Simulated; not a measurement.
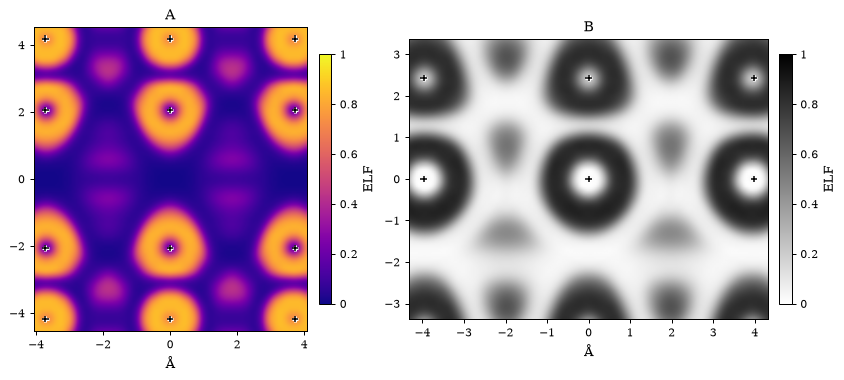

The electron localisation function of 2 systems, each on a plane through atoms (crosses mark nuclei in the plane).

All numbers below come from DFT, HSE06, plane waves, PAW.

System 1: La2O3, the (010) plane of the conventional cell. Space group P-3m1; a cell that goes back to a database of computed crystals (as listed there, or changed since), not necessarily the ambient phase; started from the database structure prototype, which need not be the ambient phase; changed on purpose from its base cell (epitaxial xy strain +1.0%); computed pressure about −3 GPa in this cell.

```
CELL_PARAMETERS angstrom
3.97445 0.00000 0.00000
-1.98723 3.44198 0.00000
0.00000 0.00000 6.04760
ATOMIC_POSITIONS crystal
La 0.66667 0.33333 0.75424
La 0.33333 0.66667 0.24576
O 0.66667 0.33333 0.35230
O 0.33333 0.66667 0.64770
O 0.00000 0.00000 0.00000
```

System 2: HfO2, the (010) plane of the conventional cell. Space group R-3m; started from the fluorite prototype, which need not be the ambient phase; changed on purpose from its base cell (epitaxial 111 strain +4.0%); computed pressure about −8 GPa in this cell.

### Which map belongs to which system?

Panel A is system 2, HfO2: the plane holds Hf and O. Hf–O (2.13 Å): the ELF peaks at about 0.85 in the valence shell of O, 0.6 Å from its nucleus, and drops to about 0.20 between the two atoms; no localised pair shows between them. Panel B is system 1, La2O3: the plane holds La and O. La–O (2.43 Å): the ELF is about 0.25 at the midpoint; a closed-shell, largely ionic contact.

Of two timed runs behind this (HSE06 single point; inputs of 3 to 5 atoms), the shorter needed 32 s of wall time and the longer 50 s, on one NVIDIA H100 GPU, with 2 threads of AMD EPYC 7R13 (Zen 3). The hosts were shared with other jobs. The program was a development build.
